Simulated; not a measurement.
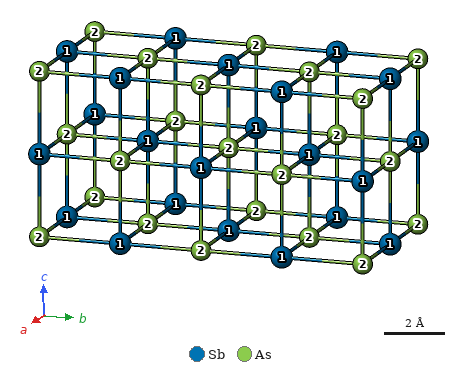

Reference structure: solid SbAs (set up in Fm-3m). The picture is a ball-and-stick view of the conventional cell (4 times the calculation's cell), repeated 1 × 2 × 1 with one cell outlined, seen slightly off an axis. Lengths and directions refer to the drawn axes.

Method: DFT PBEsol, scalar-relativistic, plane waves, PAW. Set-up: plane-wave cutoff 420 eV; k-point mesh 12 × 12 × 12; occupations gaussian; smearing width 0.1 eV; no spin polarisation.

Change: The volume is changed by +3.0 %. The atoms are relaxed in that cell.

Predict the response.

Answer. Cell: a = b = c 5.763 → 5.820 Å (+1.0 %). Volume +3.0 %. No atom moves by more than 0.005 Å relative to the cell. Some distances before and after: As–Sb 2.882 → 2.910 Å. The space group stays Fm-3m (No. 225). Energy change: +4.7 meV per atom. Pressure: 0.0 GPa before, −2.1 GPa after. Both are metals.

Wall times with 2 atoms in the input: PBEsol fixed-volume relaxation, 22 s; PBEsol single point, 40 s. They ran on one thread of Arm Neoverse V1. The times give a sense of scale, and aren't a controlled comparison. The hosts were shared, and the program was a development build.
